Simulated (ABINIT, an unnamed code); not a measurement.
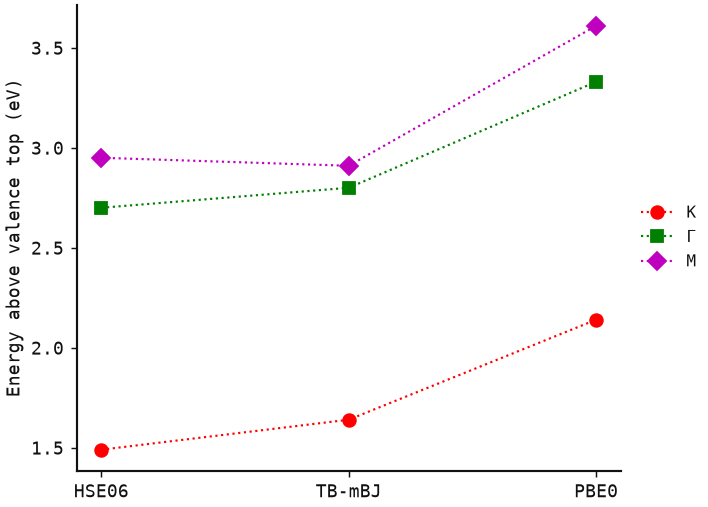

Lowest conduction level at each named k point, counted from the valence-band top at Γ, by several methods on one cell of NiAs-type MgTe, space group P6_3/mmc, 4 atoms in the cell; a = 4.214 Å, c = 6.862 Å (hexagonal axes). All runs are without spin-orbit coupling and carry no moments.

How do the methods rank at K?

Answer. From low to high: HSE06 1.49, TB-mBJ 1.64, PBE0 2.14 eV. Too close to rank are HSE06 against TB-mBJ (different programs, potentials, meshes and cutoffs).

Do the methods agree on which of these conduction levels is lowest?

Answer. Yes: all put it at K.

| method | program | K (eV) | Γ (eV) | M (eV) |
| --- | --- | --- | --- | --- |
| HSE06 | unnamed code | 1.49 | 2.70 | 2.95 |
| TB-mBJ | ABINIT | 1.64 | 2.80 | 2.91 |
| PBE0 | unnamed code | 2.14 | 3.33 | 3.61 |

Settings. HSE06: unnamed-code PAW, 6×6×4 k mesh, 420 eV cutoff, Fermi-Dirac smearing of 0.05 eV (unnamed code). TB-mBJ: JTH PAW LDA v2.0, 6×6×3 k mesh, 626 eV cutoff, Fermi-Dirac smearing of 0.05 eV (ABINIT 10.8.3 (patched build)). PBE0: unnamed-code PAW, 6×6×4 k mesh, 420 eV cutoff, Fermi-Dirac smearing of 0.05 eV (unnamed code).

The runs come from different programs and meshes, which adds differences of its own. Spin-orbit coupling is left out, which matters for Te. The PAW data sets were made with another functional. TB-mBJ: the constant c of TB-mBJ comes from the pseudo density here, which moves gaps by up to 0.3 eV between sets of potentials.

Wall time of the runs with 4 atoms in the input: HSE06 band structure in the unnamed code, 97 s on one NVIDIA H100 GPU, with 2 threads of AMD EPYC 7R13 (Zen 3); PBE0 band structure in the unnamed code, 2.1 min on one NVIDIA H100 GPU, with 2 threads of AMD EPYC 7R13 (Zen 3). The hosts were shared, so the times are rough. The unnamed code was a development build.
